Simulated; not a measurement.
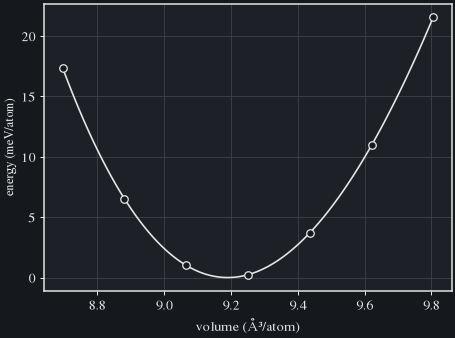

The figure shows the energy against volume.

How it was computed, with an electronic-structure code: plane-wave DFT, collinear spins; energies at scaled volumes of the given cell, shape and fractions fixed, counted from the fit's minimum, third-order Birch-Murnaghan fit. Level: PBEsol, collinear spin.

Q: For which of these solids was it computed?
A. NaCoO₂, R-3m (No. 166)
B. CrAgS₂, R3m (No. 160)
C. FeS₂, Pnnm (No. 58)

A: A, NaCoO₂: energy from 0.24 meV/atom to 21.59 meV/atom, V0 9.19 Å³/atom, B0 189 GPa. The others give: CrAgS₂, energy from 0.00 meV/atom to 49.19 meV/atom, V0 17.35 Å³/atom, B0 100 GPa; FeS₂, energy from 0.19 meV/atom to 57.84 meV/atom, V0 12.97 Å³/atom, B0 176 GPa.

For CrAgS₂, limits of the calculation: the atomic fractions, and in a volume scan the shape, are frozen while scaling, which makes layered, chain and framework solids too stiff.

For FeS₂, limits of the calculation: the atomic fractions, and in a volume scan the shape, are frozen while scaling, which makes layered, chain and framework solids too stiff.

For NaCoO₂, limits of the calculation: the atomic fractions, and in a volume scan the shape, are frozen while scaling, which makes layered, chain and framework solids too stiff.

Time and hardware: 3 timed runs behind this (PBEsol equation of state; inputs of 4 to 6 atoms) needed 2.3 to 4.3 min of wall time each, on one thread of Intel Xeon at 2.3 GHz. The hosts were shared with other jobs. The program was a development build.
